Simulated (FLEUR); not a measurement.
System: ZrB₂, space group P6/mmm (No. 191).

Starting cell:
```
Zr B
1.0
     3.17000    0.00000    0.00000
    -1.58500    2.74530    0.00000
     0.00000    0.00000    3.53300
Zr B
1 2
Direct
  0.00000 0.00000 0.00000
  0.66667 0.33333 0.50000
  0.33333 0.66667 0.50000
```

How it was computed, with FLEUR MaX-R8.1 (later development tree): all-electron LAPW DFT, no spin polarisation; energies at scaled volumes of the given cell, shape and fractions fixed, counted from the fit's minimum, third-order Birch-Murnaghan fit. Level: r2SCAN.

k mesh 10×10×8; occupations Fermi–Dirac; smearing width 0.05 eV; potentials all electron; program settings basis FLAPW, kmax 4.65 1/bohr.

Describe the result: the energy against volume. The volume takes the values 9.63, 9.84, 10.25, 10.66, 10.86 Å³/atom.

A third-order Birch–Murnaghan fit gives V0 = 10.28 Å³/atom, B0 = 243 GPa and B′ = 3.9. The energy is 34.61 meV/atom at volume 9.63 Å³/atom and 22.71 meV/atom at 10.86 Å³/atom; the lowest computed point is at volume 10.25 Å³/atom (0.08 meV/atom), and no other minimum shows among the points.

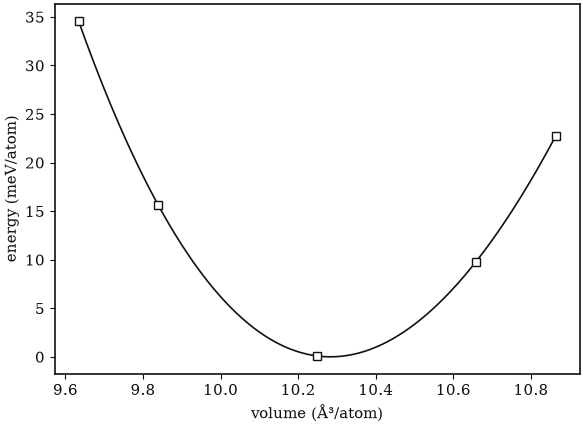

Keep in mind: the atomic fractions, and in a volume scan the shape, are frozen while scaling, which makes layered, chain and framework solids too stiff.
